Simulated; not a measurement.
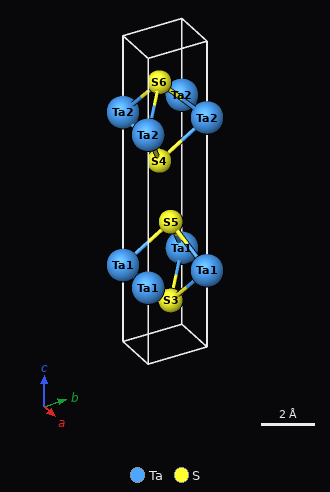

*The structure as given in the input (ball-and-stick view of the cell of the calculation, seen slightly off an axis; atoms are numbered from 1 in the order of the input).*

## TaS$_{2}$: field-gradient calculation

TaS$_{2}$ (6 atoms in the cell), computed with DFT, PBE, PAW with the program's default frozen-core files, scalar-relativistic, no spin polarisation.

The structure derives from an entry of the Crystallography Open Database. It belongs to a series of runs on one base structure; here: zz strain of +1 %, PAW files. Figures and captions count atoms from 1; the log counts them from 0 in places.

The input:
```yaml
crystal:
  lattice:
    - [3.3140007846, 0.0, 0.0]
    - [-1.6570003923, 2.8700088676, 0.0]
    - [0.0, 0.0, 12.21797]
  atoms:
    - { symbol: Ta, position: [0.0, 0.0, 0.25] }
    - { symbol: Ta, position: [0.0, 0.0, 0.75] }
    - { symbol: S, position: [0.3333333333, 0.6666666667, 0.1212] }
    - { symbol: S, position: [0.6666666667, 0.3333333333, 0.6212] }
    - { symbol: S, position: [0.3333333333, 0.6666666667, 0.3788] }
    - { symbol: S, position: [0.6666666667, 0.3333333333, 0.8788] }
kpoints:
  mp_grid: { grid: [7, 7, 2] }
scf:
  occupations: { method: fermi_dirac, width: 0.01 }
hamiltonian:
  xc: pbe
  pseudopotentials: { kind: paw }
output:
  forces: true
  stress: true
  eigenvalues: true
  efg: { contact_densities: true }
  write_density: true
  write_potential: true
  elf: true
  volumetric_format: npy
```

Run on 2 threads of Arm Neoverse V1, 24 GiB of memory available, shared host.

Run as:
```bash
dft run input.yaml --threads 2 --pin off --max-ram 8192MiB --backend cpu --events-out ev --progress --plain --runs-dir out
```

What the program printed:
```
Ta: output.efg is read without spin–orbit coupling, which moves field gradients at and beside such atoms by some per cent and up to a factor of two; PAW files take it under magnetization.noncollinear and magnetization.spin_orbit
Engine: dft, aarch64-unknown-linux-gnu
Pseudopotentials: kind: paw
Pseudopotential: Ta, paw, valence charge 13, recommended cutoff 420 eV (normal), Ta.paw
Pseudopotential: S, paw, valence charge 6, recommended cutoff 420 eV (normal), S.paw
Functional definition: PBE
  parameter kappa = 0.804
  parameter beta = 0.06672455060314922
  exchange = pbe_x(kappa = kappa, mu = beta*pi^2/3)
  correlation = pbe_c(beta = beta)
Crystal: 6 atoms, lattice volume = 116.208 Å³
Basis set: ecut = 420 eV, 2333 PW (Γ), exchange–correlation on 48×48×180 points (8 copies of the dense FFT grid, shifted against one another)
Bands: 31, of which v1, the nominal top of the filled ones, is band 25 counted from 1 (24 counted from 0)
Symmetry: 24 space group operations
Space group: P63/mmc (ITA 194), of the structure as read, at distance tolerance 4.9e-5 Å
k-points: 16 of 98
Non-local potential: Ta, projectors of the file, l = 0: 3, l = 1: 2, l = 2: 2, l = 3: 1
Non-local potential: S, projectors of the file, l = 0: 2, l = 1: 2, l = 2: 2
PAW form: soft (Blöchl's): semilocal exchange-correlation on the pseudo side does not see the compensation charge
PAW one-centre angular grid: Ta, 590 points (default); XC on 64 Gauss nodes
PAW one-centre angular grid: S, 110 points (default); XC on 64 Gauss nodes
Initial density: superposition of atomic densities (neutral atoms: chi_scale 0, normalization atom), corrected by the library's trained network
Initial wavefunctions: pseudopotential atomic-orbital guess
Functional: x = pbe(κ = 0.804, μ = 0.2195149727645171), c = pbe(β = 0.06672455060314922)
SCF iter   1: F=—  HF=-23479.043179 eV  |F-HF|=—  |Δ(HF+E_count)|=         —  Δρ=3.40e-3  dr2=4.74e-3  ethr=1.77e-3  ⟨swp⟩=6.1  Hψ=2285  notcnv=0
preconditioner: auto → Resta (q_TF=auto, 2.371 Å⁻¹)  ε∞=7.0  [insulator: Δε(μ)=0.077 eV  Ē_g=8.206 eV  σ=0.010 eV  W_gap=0.51  n_scr=26 (ndim 8)  ℏωp=20.1 eV  f_vac=0.009  D(μ)=5.11/eV (n_scr^D=52)  ε∞_Penn≈7.0]
SCF iter   2: F=—  HF=-23479.048294 eV  |F-HF|=—  |Δ(HF+E_count)|=   5.12e-3  Δρ=1.95e-3  dr2=1.58e-3  ethr=9.49e-6  ⟨swp⟩=2.6  Hψ=989  notcnv=0  defer=22
SCF iter   3: F=—  HF=-23479.051908 eV  |F-HF|=—  |Δ(HF+E_count)|=   3.61e-3  Δρ=1.64e-4  dr2=6.85e-5  ethr=3.16e-6  ⟨swp⟩=2.0  Hψ=820  notcnv=0  defer=22
SCF iter   4: F=—  HF=-23479.051935 eV  |F-HF|=—  |Δ(HF+E_count)|=   2.71e-5  Δρ=6.88e-5  dr2=8.98e-6  ethr=1.37e-7  ⟨swp⟩=2.5  Hψ=670  notcnv=0  defer=22
SCF iter   5: F=—  HF=-23479.051937 eV  |F-HF|=—  |Δ(HF+E_count)|=   2.37e-6  Δρ=1.38e-5  dr2=3.05e-7  ethr=1.80e-8  ⟨swp⟩=2.0  Hψ=711  notcnv=0  defer=22
SCF iter   6: F=-23479.051937 eV  HF=-23479.051937 eV  |F-HF|=2.17e-8  |Δ(HF+E_count)|=   8.50e-8  Δρ=2.99e-6  dr2=1.55e-8  ethr=2.00e-10  ⟨swp⟩=13.5  Hψ=3603  notcnv=0
SCF 1 converged in 6 iterations: F = -23479.051937 eV  dr2 = 1.55e-8
  greatest PAW one-centre occupation: 0.999 electrons in one spin orbital (limit 2), on the Ta atom at site 1 (counted from 0), in its partial waves of l = 0
```

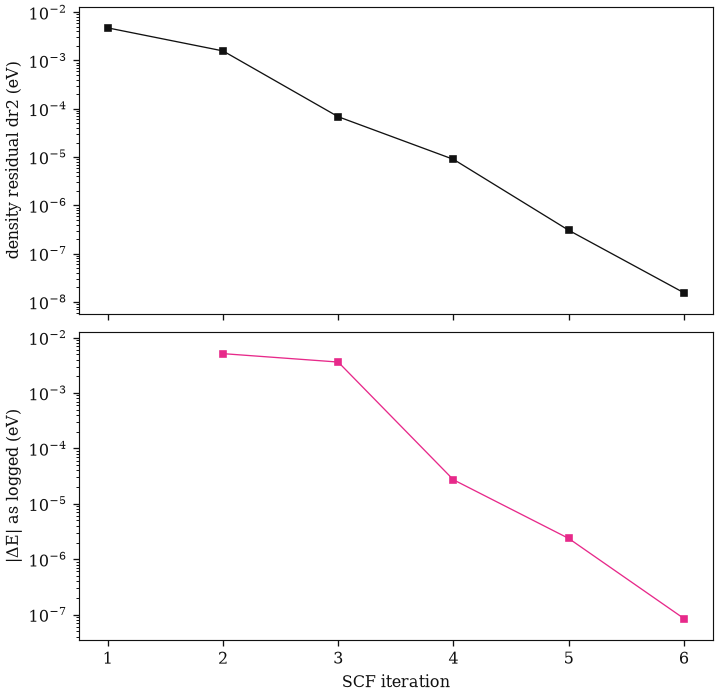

*Convergence of the self-consistent field: density residual dr2 and size of the energy change against the SCF iteration.*

The residual falls at every step.

```
SCF converged after 6 iterations
Free energy (F): -23479.051937 eV
Harris-Foulkes:  -23479.051937 eV  (|F-HF|=2.17e-8)
Internal energy: -23479.050330 eV  (E = F + TS)
E sigma→0 (E₀):  -23479.051134 eV
Entropy (-TS):   -0.001607 eV (-0.268 meV/atom)
Fermi energy:    9.588668 eV
--- Per-component energies (eV) ---
  E_band       = -380.998510
  E_kinetic    = 1160.617311
  E_local      = -2861.505255  (includes V_loc(G=0)·N_el)
  E_nonlocal   = 142.323090
  E_hartree    = 1091.582812
  E_xc         = -826.608238
  E_vxc        = -759.519238  (∫ρ·V_xc dr)
  E_paw        = -19194.468824  (= ΣΔE_a)
  E_vpaw       = -246.082425  (= ΣTr[D̂ρ^β])
  E_aug_tail   = 0.000324  (compensation charges beyond the density's cutoff)
  E_ewald      = -2990.991549
  E_smearing   = -0.001607  (= −TS)
  E_closure    = -0.000000  (closes the sum)
  Σ components = -23479.051937   (vs F -23479.051937, Δ=0.00e0)
--- Forces (eV/Å), atoms counted from 1 ---
  atom   1  Ta    -0.00000000    -0.00000000     0.00000000
  atom   2  Ta    -0.00000000     0.00000000     0.00000000
  atom   3  S     -0.00000000    -0.00000000     0.16659623
  atom   4  S      0.00000000     0.00000000     0.16659623
  atom   5  S      0.00000000    -0.00000000    -0.16659623
  atom   6  S      0.00000000     0.00000000    -0.16659623
  max |Σ_I F_I| component: 9.25e-18 eV/Å
--- Stress (GPa, compression-positive) ---
        2.018927       0.000000       0.000000
        0.000000       2.018927       0.000000
        0.000000       0.000000       0.960799
  P = ⅓ Tr σ = 1.6662 GPa (16.662 kbar)
--- PAW observables at the nuclei: V_zz in 10²¹ V/m², potentials from the cell's mean, atoms counted from 1 ---
  atom   1  Ta V_zz =   -16.445371   η = 0.0000   by run symmetry: allowed
            electrostatic potential = -14487.923690 V   contact ρ = 8154453.481896 e/Å³
  atom   2  Ta V_zz =   -16.445371   η = 0.0000   by run symmetry: allowed
            electrostatic potential = -14487.923690 V   contact ρ = 8154453.481896 e/Å³
  atom   3  S  V_zz =    -3.209910   η = 0.0000   by run symmetry: allowed
            electrostatic potential = -1637.443430 V   contact ρ = 19769.655227 e/Å³
  atom   4  S  V_zz =    -3.209910   η = 0.0000   by run symmetry: allowed
            electrostatic potential = -1637.443430 V   contact ρ = 19769.655227 e/Å³
  atom   5  S  V_zz =    -3.209910   η = 0.0000   by run symmetry: allowed
            electrostatic potential = -1637.443430 V   contact ρ = 19769.655227 e/Å³
  atom   6  S  V_zz =    -3.209910   η = 0.0000   by run symmetry: allowed
            electrostatic potential = -1637.443430 V   contact ρ = 19769.655227 e/Å³
--- Band table (eV; the first three rows and the last of 16) ---
  k-point 0: bands = ["-58.3316", "-58.3316", "-24.8569", "-24.8567", "-24.7267", "-24.7267", "-24.7266", "-24.7266", "-4.5983", "-4.3365", "-3.1842", "-2.7122", "3.3929", "4.5502", "6.9906", "7.2135", "7.2135", "7.2511", "7.2511", "8.3309", "8.3309", "8.3664", "8.3664", "9.2959", "10.1748", "11.2281", "12.7900", "12.7900", "12.8760", "12.8760", "12.9889"]
  k-point 1: bands = ["-58.3316", "-58.3316", "-24.8568", "-24.8568", "-24.7266", "-24.7266", "-24.7266", "-24.7266", "-4.4847", "-4.4847", "-2.9349", "-2.9349", "3.8791", "3.8791", "7.2319", "7.2319", "7.2319", "7.2319", "8.0267", "8.0267", "8.3492", "8.3492", "8.3492", "8.3492", "10.9158", "10.9158", "12.8155", "12.8155", "12.8155", "12.8155", "13.0073"]
  k-point 2: bands = ["-58.3289", "-58.3288", "-24.8453", "-24.8452", "-24.7876", "-24.7876", "-24.7406", "-24.7406", "-4.3141", "-4.0564", "-3.0746", "-2.6430", "3.7426", "4.8816", "6.4063", "6.4809", "6.5822", "7.4466", "7.5080", "7.5688", "7.8851", "7.9714", "8.1927", "9.2541", "10.0306", "10.5196", "12.4074", "12.6751", "12.8348", "12.9004", "13.0590"]
  k-point 15: bands = ["-58.3156", "-58.3156", "-24.9834", "-24.9834", "-24.8950", "-24.8950", "-24.7900", "-24.7900", "-2.5532", "-2.5532", "-2.3161", "-2.3161", "4.6282", "4.6282", "4.7070", "4.7070", "5.8742", "5.8742", "6.2710", "6.2710", "6.7590", "6.7590", "7.8729", "7.8729", "10.0599", "10.0599", "12.4258", "12.4258", "13.5816", "13.5816", "14.3958"]
```

File v_z.tsv:
```
# z_ang	v_es[eV]	v_tot[eV]
# format = dft-planar-average/11
# xc	pbe
# density_cutoff_ev	1680
# datasets	Ta=:simpson_from_first_knot:soft	S=:simpson_from_first_knot:soft
# lattice	3.314000785	0.000000000	0.000000000
# lattice	-1.657000392	2.870008868	0.000000000
# lattice	0.000000000	0.000000000	12.217970000
# sites	6
# site	73	0.000000000	0.000000000	3.054492500
# site	73	0.000000000	0.000000000	9.163477500
# site	16	0.000000000	1.913339245	1.480817964
# site	16	1.657000392	0.956669623	7.589802964
# site	16	0.000000000	1.913339245	4.628167036
# site	16	1.657000392	0.956669623	10.737152036
0.000000	1.466051e1	9.228580e0
0.135755	1.457598e1	9.010400e0
0.271510	1.431088e1	8.333239e0
0.407266	1.381284e1	7.203222e0
0.543021	1.299197e1	5.636266e0
0.678776	1.162554e1	3.450755e0
0.814531	9.605206e0	6.053925e-1
0.950287	7.312354e0	-2.443018e0
1.086042	5.364681e0	-5.130751e0
1.221797	4.065902e0	-7.159919e0
1.357552	3.300801e0	-8.518551e0
1.493307	2.860871e0	-9.313868e0
1.629063	2.637025e0	-9.626791e0
1.764818	2.632311e0	-9.495878e0
1.900573	2.933773e0	-8.970935e0
2.036328	3.415859e0	-8.391956e0
2.172084	3.594832e0	-8.292666e0
2.307839	2.961608e0	-9.156379e0
2.443594	1.343103e0	-1.115861e1
2.579349	-9.310308e-1	-1.386990e1
2.715104	-3.345491e0	-1.666909e1
2.850860	-5.368634e0	-1.896444e1
2.986615	-6.520026e0	-2.027041e1
3.122370	-6.520026e0	-2.027041e1
3.258125	-5.368634e0	-1.896444e1
3.393881	-3.345491e0	-1.666909e1
3.529636	-9.310308e-1	-1.386990e1
3.665391	1.343103e0	-1.115861e1
3.801146	2.961608e0	-9.156379e0
3.936901	3.594832e0	-8.292666e0
4.072657	3.415859e0	-8.391956e0
4.208412	2.933773e0	-8.970935e0
4.344167	2.632311e0	-9.495878e0
4.479922	2.637025e0	-9.626791e0
4.615678	2.860871e0	-9.313868e0
4.751433	3.300801e0	-8.518551e0
4.887188	4.065902e0	-7.159919e0
5.022943	5.364681e0	-5.130751e0
5.158698	7.312354e0	-2.443018e0
5.294454	9.605206e0	6.053925e-1
5.430209	1.162554e1	3.450755e0
5.565964	1.299197e1	5.636266e0
5.701719	1.381284e1	7.203222e0
5.837475	1.431088e1	8.333239e0
5.973230	1.457598e1	9.010400e0
6.108985	1.466051e1	9.228580e0
6.244740	1.457598e1	9.010400e0
6.380495	1.431088e1	8.333239e0
6.516251	1.381284e1	7.203222e0
6.652006	1.299197e1	5.636266e0
6.787761	1.162554e1	3.450755e0
6.923516	9.605206e0	6.053925e-1
7.059272	7.312354e0	-2.443018e0
7.195027	5.364681e0	-5.130751e0
7.330782	4.065902e0	-7.159919e0
7.466537	3.300801e0	-8.518551e0
7.602292	2.860871e0	-9.313868e0
7.738048	2.637025e0	-9.626791e0
7.873803	2.632311e0	-9.495878e0
8.009558	2.933773e0	-8.970935e0
8.145313	3.415859e0	-8.391956e0
8.281069	3.594832e0	-8.292666e0
8.416824	2.961608e0	-9.156379e0
8.552579	1.343103e0	-1.115861e1
8.688334	-9.310308e-1	-1.386990e1
8.824089	-3.345491e0	-1.666909e1
8.959845	-5.368634e0	-1.896444e1
9.095600	-6.520026e0	-2.027041e1
9.231355	-6.520026e0	-2.027041e1
9.367110	-5.368634e0	-1.896444e1
9.502866	-3.345491e0	-1.666909e1
9.638621	-9.310308e-1	-1.386990e1
9.774376	1.343103e0	-1.115861e1
9.910131	2.961608e0	-9.156379e0
10.045886	3.594832e0	-8.292666e0
10.181642	3.415859e0	-8.391956e0
10.317397	2.933773e0	-8.970935e0
10.453152	2.632311e0	-9.495878e0
10.588907	2.637025e0	-9.626791e0
10.724663	2.860871e0	-9.313868e0
10.860418	3.300801e0	-8.518551e0
10.996173	4.065902e0	-7.159919e0
11.131928	5.364681e0	-5.130751e0
11.267683	7.312354e0	-2.443018e0
11.403439	9.605206e0	6.053925e-1
11.539194	1.162554e1	3.450755e0
11.674949	1.299197e1	5.636266e0
11.810704	1.381284e1	7.203222e0
11.946460	1.431088e1	8.333239e0
12.082215	1.457598e1	9.010400e0
```

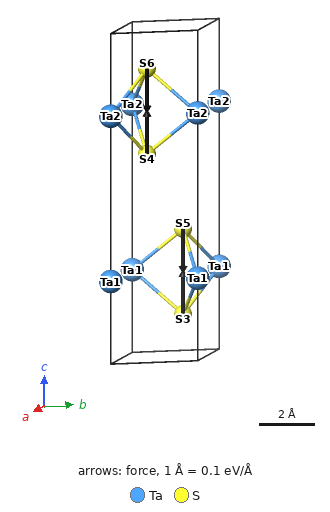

*Forces on the atoms as black arrows (ball-and-stick view of the cell of the calculation, seen slightly off an axis; atoms are numbered from 1 in the order of the input).*

The largest act on all 4 S atoms (0.17 eV/Å). The geometry is not a stationary point of this energy.

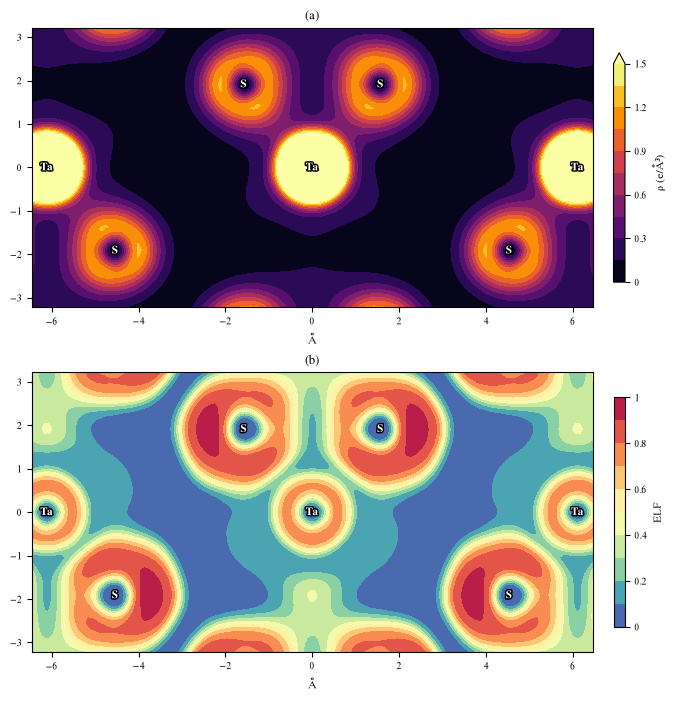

*(a) valence pseudo-density; (b) electron localisation function on the (110) plane of the conventional cell.*

Ta–S (2.48 Å): the density is about 0.54 e/Å³ at the midpoint; the ELF is about 0.45 at the midpoint. Away from the nuclei the density in this plane falls to 0.01 e/Å³ at its lowest. The strong features right at Ta lie inside the PAW spheres (semicore, d or f shells) and say nothing about bonding. The fields are those of the smooth PAW valence density.

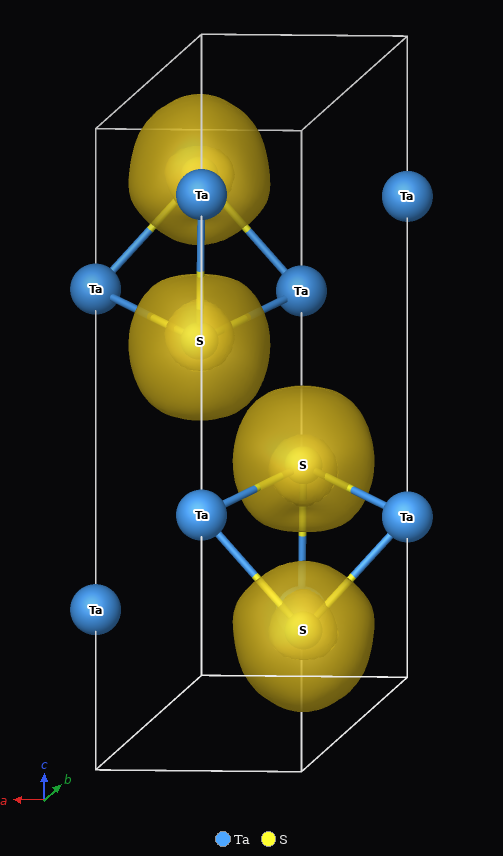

*Isosurface of the ELF at 0.7 (yellow), seen at an oblique angle. Only the valence region is drawn (cores and ρ < 0.01 e/Å³ removed). Sticks mark near contacts. The outline is the cell set on symmetry axes.*

Along the contacts the grid gives the following. Ta–S (2.48 Å): the ELF is about 0.45 at the midpoint.

Summary:

- outcome: converged
- space group (tolerance 0.01 Å): P6₃/mmc (194)
- electrons treated: 50
- free energy: −23479.0519 eV
- Fermi energy: 9.589 eV
- pressure: 1.67 GPa
- field gradient V_zz (10²¹ V/m²): Ta −16.45, Ta −16.45, S −3.21, S −3.21, S −3.21, S −3.21
- largest force (length of the vector): 0.167 eV/Å
- wall time: 3.8 s (CPU time 6.8 s)
- peak memory: 0.47 GiB

Remarks:

Warnings of the run: the field gradients leave out spin–orbit coupling. Spin–orbit coupling is left out, which matters for Ta.
